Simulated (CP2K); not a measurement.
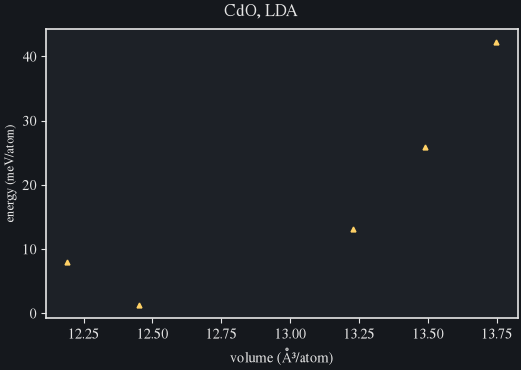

Plotted: energy against volume for CdO, space group Fm-3m (No. 225).

The given structure:
```xyz
2
Lattice="3.3227 0.0000 0.0000 1.6613 2.8775 0.0000 1.6613 0.9592 2.7130" Properties=species:S:1:pos:R:3 pbc="T T T"
Cd    0.0000    0.0000    0.0000
O     3.3227    1.9184    1.3565
```

Computed with CP2K 2026.2: DFT in Gaussian orbitals with a plane-wave density, no spin polarisation; energies at scaled volumes of the given cell, shape and fractions fixed, counted from the fit's minimum, third-order Birch-Murnaghan fit. Level: LDA.

```tsv
setting	value
k mesh	10×10×10
occupations	Fermi–Dirac
smearing width	0.05 eV
potentials	GTH PADE with UZH TZVP basis
density cutoff	8163 eV
program settings	ngrids 4, basis sets Cd TZVP-MOLOPT-PBE-GTH-q12, basis sets O TZVP-MOLOPT-PBE-GTH-q6, cutoff ry 600 Ry, rel cutoff ry 60 Ry
```

The points at volume 12.71 Å³/atom and 12.97 Å³/atom are left out of the plot. What values does the calculation give there?

| volume (Å³/atom) | energy (meV/atom) |
| --- | --- |
| 12.71 | 0.28 |
| 12.97 | 4.45 |

Cost: the LDA equation of state behind this (2 atoms in its input) took 8.9 min on one thread of Intel Xeon Platinum 8488C (Sapphire Rapids). The host was shared with other jobs.
